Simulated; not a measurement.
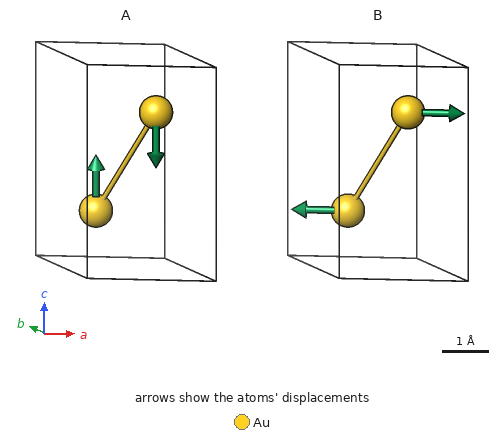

Modes of crystalline Au, space group P6₃/mmc (No. 194), at the zone centre (one member of each degenerate set). The green arrows are the displacements of the atoms (eigenvector over the root of the mass), of arbitrary overall length and sign. A ball-and-stick model of the conventional cell, seen slightly off an axis. Lengths and directions refer to the drawn axes.

Theory: DFT LDA, scalar-relativistic, plane waves, PAW.

The frequencies depend somewhat on the k-mesh and the smearing.

> Which are infrared-active and which Raman-active?

A is B₁g, silent by symmetry (neither infrared- nor Raman-active) (152 cm⁻¹). B is E₂g, Raman-active by symmetry (40 cm⁻¹). The crystal has a centre of inversion, so no mode is both. In a metal the free carriers screen the infrared response.

The LDA phonon run behind this took 25 min of wall time on 2 threads of virtual AMD Turin (Zen 5), with a peak memory of 4.1 GiB. The host was shared, so the time is rough. The program was a development build.
